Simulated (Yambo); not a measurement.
System: zincblende BN, space group F-43m, 2 atoms in the primitive cell; cubic a = 3.626 Å. Starting point: PBE, PseudoDojo 0.4.1 SR PBE standard, no spin polarisation, no spin-orbit coupling, 8×8×8 k mesh, 1143 eV cutoff, fixed occupations (Yambo). Many-body step: HF with cutoff of exchange and Vxc 84 Ry.

In PBE the smallest gap over these k points is 4.52 eV, with direct gaps of 8.83 eV at Γ and 9.39 eV at X.

### What does HF give?

Over the k points that were corrected, the smallest gap goes from 4.52 eV in PBE (Γ to X) to 13.16 eV in HF (Γ to X), a change of +8.64 eV (+191 %). Counted from the valence top, the lowest empty level moves by +10.09 eV at Γ and +8.64 eV at X: a spread of 1.45 eV on a mean of 9.37 eV, so one scissor shift doesn't describe this level. The top filled level also moves against the valence top, by −1.61 eV at X.

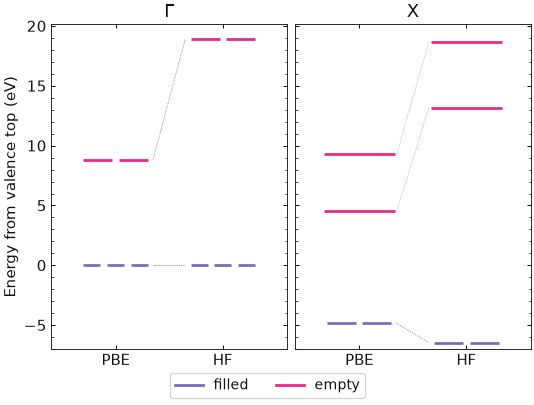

Levels at Γ and X in PBE and in HF, each set counted from its own valence top. Only the states that were corrected are drawn, so degenerate partners can be missing.

```
k point  PBE direct gap (eV)  HF direct gap (eV)
      Γ                 8.83               18.92
      X                 9.39               19.63
```

Hartree-Fock has no screening and overstates gaps by far. The usual form of BN is layered hexagonal.

A run of the Yambo calculation behind this (2 atoms in its input) needed 1.6 s of wall time on one thread of Arm Neoverse V2. The host was shared with other jobs. The ground-state run before it isn't counted.
